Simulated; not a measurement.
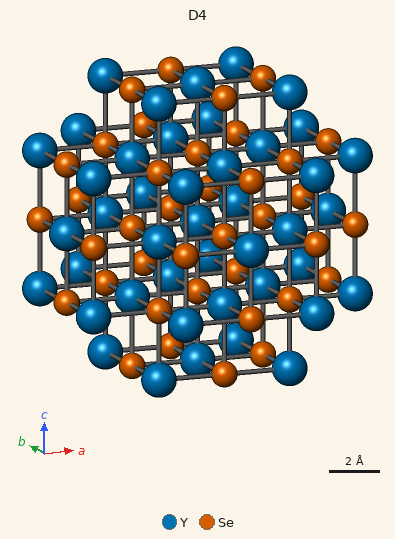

A crystal of YSe (set up in Fm-3m), relaxed (cell and atoms) with several dispersion corrections. The picture shows the result with D4. Style: ball-and-stick. Shown: the conventional cell (4 times the calculation's cell), slightly off an axis. Lengths and directions refer to the drawn axes.

Computed with an electronic-structure code: PBEsol, built-in PAW. Settings: plane-wave cutoff 420 eV; k-point mesh 8 × 8 × 8; occupations fermi-dirac; smearing width 0.05 eV; no spin polarisation; cell and atoms relaxed; force threshold 0.01 eV/Å.

```tsv
dispersion correction	volume (Å³/atom)	a (Å)
D4	22.675	5.661
none	?	?
D3(BJ)-ATM	22.340	5.633
D3(BJ)	22.242	5.625
```

Question: One row is withheld. What does the calculation give there?

Answer: With none the volume is the largest of the series, above D4 (22.675). The calculation gives 23.054 Å³/atom (a = 5.692 Å). In order of volume: D3(BJ) < D3(BJ)-ATM < D4 < none; the spread is 3.7 %.

Whether another phase lies lower wasn't checked.

Run times: 4 timed runs behind this (inputs of 2 atoms) needed 1.9 to 2.3 s of wall time each, on 2 threads of Intel Xeon 6975P-C (Granite Rapids). For example: PBEsol cell relaxation, 1.9 s; PBEsol+D4 cell relaxation, 2.3 s. This isn't a like-for-like benchmark. The hosts were shared with other jobs. The program was a development build.
